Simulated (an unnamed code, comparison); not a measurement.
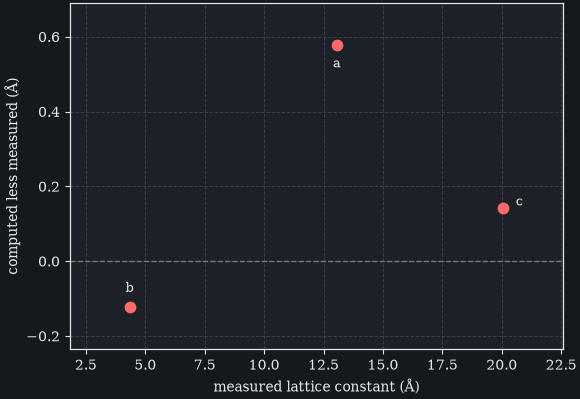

The plot gives the computed comparison of calculated and measured values of the lattice constant for BiBr, space group C2/m (No. 12). The deviations are plotted against the measured values.

Calculation (unnamed code): density functional and related methods for the ideal system with static nuclei, beside a published experiment.

method PBEsol; wave cutoff 420 eV; k mesh 10x10x2.

The measurement: quoted from earlier crystal structure work; bulk crystal.

> How well does the calculation follow the measurement?

The mean deviation, computed less measured, is 0.20 Å and the mean absolute deviation 0.28 Å.

> Which value is missed most?

The largest miss is that of a: 13.64 computed against 13.06 Å measured.

Caveats: measured value quoted from an earlier experiment; about the measurement of a: literature value quoted from earlier structure work; temperature not stated; same cell edge in the same C2/m setting; static computed cell against a measured one of unstated temperature; about the measurement of b: literature value quoted from earlier structure work; temperature not stated; same cell edge along the chains in the same C2/m setting; static against measured cell; about the measurement of c: literature value quoted from earlier structure work; temperature not stated; same two-layer stacking repeat in the same C2/m setting; static against measured cell.

Notes kept with the whole set of runs made for this paper; some concern runs or levels that aren't shown here:
- Gaps are listed without sign. In a narrow-gap compound of elements this heavy, spin-orbit coupling can close the PBE gap and reopen it inverted, so a small PBE+SOC gap may stand for inverted bands; no parity analysis was made, and no spin-orbit shift is carried over from PBE.
- Levels not marked +SOC leave out spin-orbit coupling, which matters for the bands of elements this heavy.
- Cells, moduli and phonons were computed without spin-orbit coupling.
- Plain PBE (with or without D3, U or spin-orbit coupling) is not among the levels shown.

Cost: 4 of the runs behind this (unnamed code; inputs of 16 atoms) took 3.1 s to 6.4 min of wall time each, on 8 threads of Arm Neoverse V1 or Intel Xeon Platinum 8488C (Sapphire Rapids). Of these: PBEsol single point, 10 s; PBEsol cell relaxation, 6.4 min. Launch command: `dft run input.yaml --threads 8 --pin off --max-ram 22528MiB --backend cpu --events-out ev --progress --plain --runs-dir out`. This isn't a like-for-like benchmark. The hosts were shared, so the times are rough. The unnamed code was a development build.
